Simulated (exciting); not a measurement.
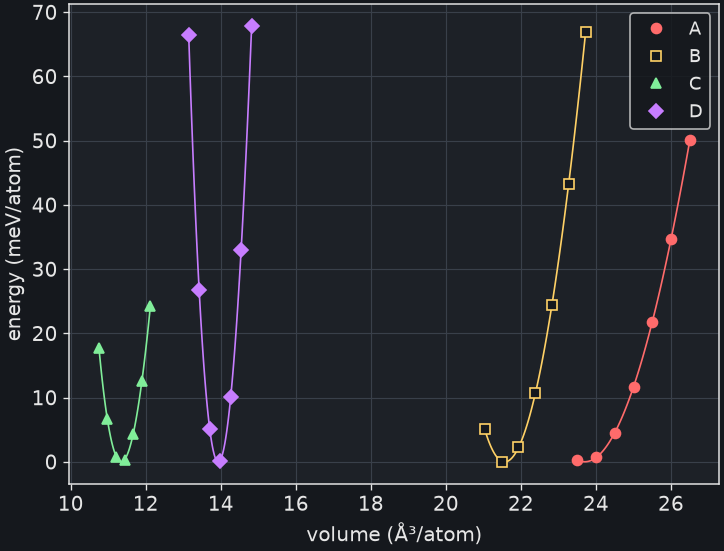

Plotted: energy against volume, with one curve for each element, for Cu, Hf, Os and Sc (all in space group P6_3/mmc (No. 194)). The labels are replaced by letters.

How it was computed, with exciting sodium: all-electron LAPW DFT, no spin polarisation; energies at scaled volumes of the given cell, shape and fractions fixed, counted from the fit's minimum, third-order Birch-Murnaghan fit. Level: PBEsol.

occupations Fermi–Dirac; smearing width 0.05 eV; potentials all electron LAPW+lo, shipped species files.

Q: Which letter stands for which compound?

A: A: Sc; B: Hf; C: Cu; D: Os.

Note: the atomic fractions, and in a volume scan the shape, are frozen while scaling, which makes layered, chain and framework solids too stiff.

Time and hardware: 28 of the runs behind this (PBEsol equation of state) took 87 s to 4.1 min of wall time each (median 2.7 min), on one thread of various Arm Neoverse and Intel Xeon processors. Shared hosts.
